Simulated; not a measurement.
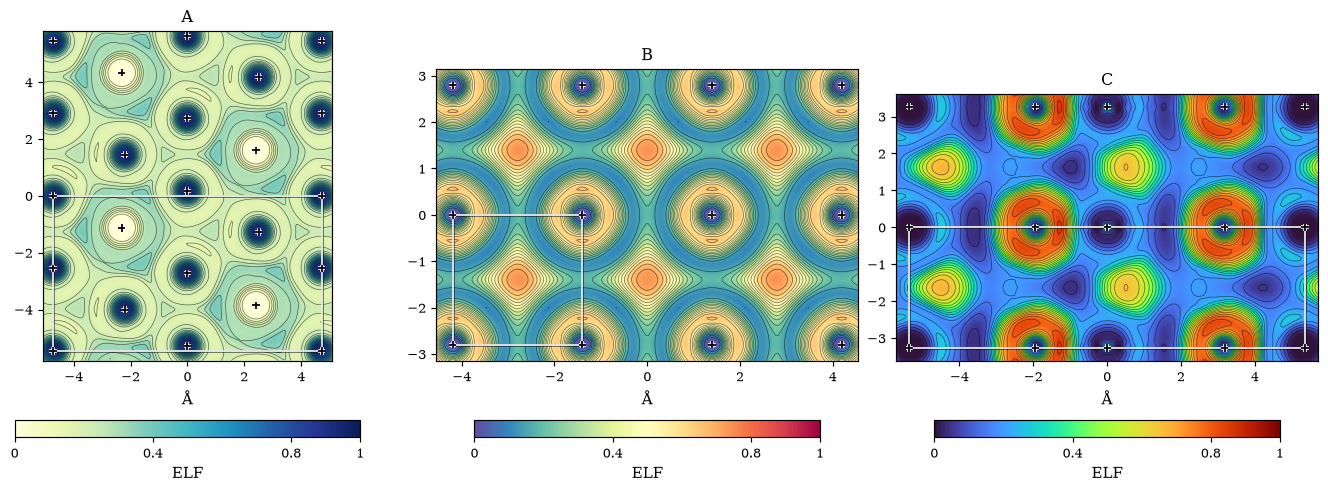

The electron localisation function of 3 systems, each on a plane through atoms (crosses mark nuclei in the plane).

Method: DFT PBEsol, scalar-relativistic, plane waves, PAW.

System 1: Cu3Sn, the (100) plane of the conventional cell. Space group Ama2; a structure from a database of computed crystals, not necessarily the ambient phase; changed on purpose from its base cell (all Cu atoms moved -0.150 Å, as atom 1 along Cartesian [1 0 0]); not relaxed (largest force 1.2 eV/Å); computed without spin polarisation.

```cif
data_structure
_symmetry_space_group_name_H-M 'P 1'
_symmetry_Int_Tables_number 1
_cell_length_a 4.2924
_cell_length_b 9.4464
_cell_length_c 5.4539
_cell_angle_alpha 90.000
_cell_angle_beta 90.000
_cell_angle_gamma 90.000
_cell_volume 221.14
loop_
_atom_site_label
_atom_site_type_symbol
_atom_site_fract_x
_atom_site_fract_y
_atom_site_fract_z
_atom_site_occupancy
Cu1 Cu 0.25000 0.42194 0.70668 1
Cu2 Cu 0.25000 0.92194 0.20668 1
Cu3 Cu 0.75000 0.07806 0.20668 1
Cu4 Cu 0.75000 0.57806 0.70668 1
Cu5 Cu 0.75000 0.34388 0.47250 1
Cu6 Cu 0.75000 0.84388 0.97250 1
Cu7 Cu 0.25000 0.15612 0.97250 1
Cu8 Cu 0.25000 0.65612 0.47250 1
Cu9 Cu 0.25000 0.42194 0.23831 1
Cu10 Cu 0.25000 0.92194 0.73831 1
Cu11 Cu 0.75000 0.07806 0.73831 1
Cu12 Cu 0.75000 0.57806 0.23831 1
Sn1 Sn 0.75000 0.33333 0.00000 1
Sn2 Sn 0.75000 0.83333 0.50000 1
Sn3 Sn 0.25000 0.16667 0.50000 1
Sn4 Sn 0.25000 0.66667 0.00000 1
```

System 2: Ti, the (001) plane of the conventional cell. Space group I4/mmm; changed on purpose from its base cell (strain -0.025 along x and y, +0.050 along z, atoms carried along); computed without spin polarisation.

```
CELL_PARAMETERS angstrom
1.97722 -1.97722 0.00000
1.97722 1.97722 0.00000
0.00000 0.00000 4.25863
ATOMIC_POSITIONS crystal
Ti 0.00000 0.00000 0.00000
Ti 0.50000 0.50000 0.50000
```

System 3: InGa3N4, the (11̄0) plane of the conventional cell. Space group P3m1; a cell that goes back to a database of computed crystals (as listed there, or changed since), not necessarily the ambient phase.

### Which map belongs to which system?

Panel A is system 1, Cu3Sn: the plane holds Cu and Sn. Cu–Cu (2.55 Å): the ELF is about 0.25 at the midpoint; no localised pair shows between them. Panel B is system 2, Ti: the plane holds Ti. Ti–Ti (2.80 Å): the ELF is about 0.20 at the midpoint (no shared electron pair shows on this line). Panel C is system 3, InGa3N4: the plane holds In, Ga and N. Ga–N (1.95 Å): the ELF peaks at about 0.85 in the valence shell of N, 0.7 Å from its nucleus, and is about 0.50 at the midpoint.

Time and hardware: 3 timed runs behind this (PBEsol single point) took 3.3 to 55 s of wall time each, on 2 threads of AMD EPYC 9R45 (Zen 5) or Arm Neoverse V1. Launch command: `dft run input.yaml --threads 2 --pin off --max-ram 5120MiB --backend cpu --events-out ev --progress --plain --runs-dir out`. The hosts were shared with other jobs. The program was a development build.
